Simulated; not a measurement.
System: Si₂Mo, space group P6_222 (No. 180).

Starting cell:
```yaml
crystal:
  lattice:
    - [4.58398, 0.00000, 0.00000]
    - [-2.29199, 3.96984, 0.00000]
    - [0.00000, 0.00000, 6.57684]
  atoms:
    - { symbol: Si, position: [0.16386, 0.83614, 0.83333] }
    - { symbol: Si, position: [0.32772, 0.16386, 0.16667] }
    - { symbol: Si, position: [0.83614, 0.67228, 0.50000] }
    - { symbol: Si, position: [0.83614, 0.16386, 0.83333] }
    - { symbol: Si, position: [0.67228, 0.83614, 0.16667] }
    - { symbol: Si, position: [0.16386, 0.32772, 0.50000] }
    - { symbol: Mo, position: [0.50000, 0.00000, 0.50000] }
    - { symbol: Mo, position: [0.00000, 0.50000, 0.16667] }
    - { symbol: Mo, position: [0.50000, 0.50000, 0.83333] }
```

How it was computed, with an electronic-structure code: all atoms of one element of a crystal moved along a line, all else fixed, by plane-wave density functional theory with PAW datasets, free energies less that of the undisturbed cell; scalar-relativistic. Level: r2SCAN, no spin polarisation.

wave cutoff 500 eV; k mesh 12×12×6; occupations Gaussian; smearing width 0.03 eV; k shift (0, 0, 0) (mesh steps); start relaxed; moved element Si; direction (0, 0, 1) (Cartesian unit vector).

What does the calculation give for the energy change against displacement? The displacement takes the values −0.500, −0.250, 0.000, 0.375 Å.

The energy rises on both sides of the starting structure, which is therefore the lowest of these points. The energy change is 5.72 eV/cell at displacement −0.500 Å and 2.95 eV/cell at 0.375 Å; the lowest computed point is at displacement 0.000 Å (0.00 eV/cell), and no other minimum shows.

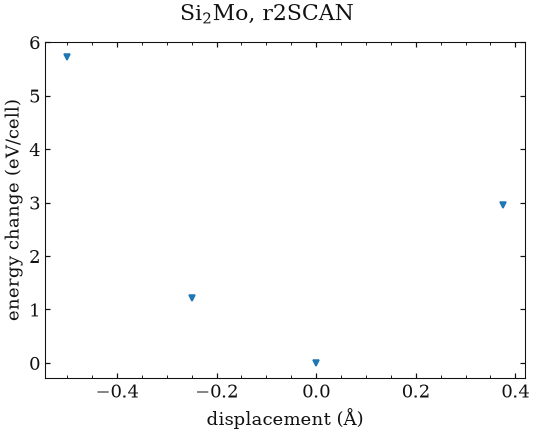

Time and hardware: 4 of the runs behind this (r2SCAN single point; inputs of 9 atoms) needed 55 to 88 s of wall time each, on 2 threads of Intel Xeon at 2.5 GHz (Skylake/Cascade Lake). Launch command: `dft run input.yaml --threads 2 --pin off --max-ram 5120MiB --backend cpu --events-out ev --progress --plain --runs-dir out`. The hosts were shared, so the times are rough. The program was a development build.
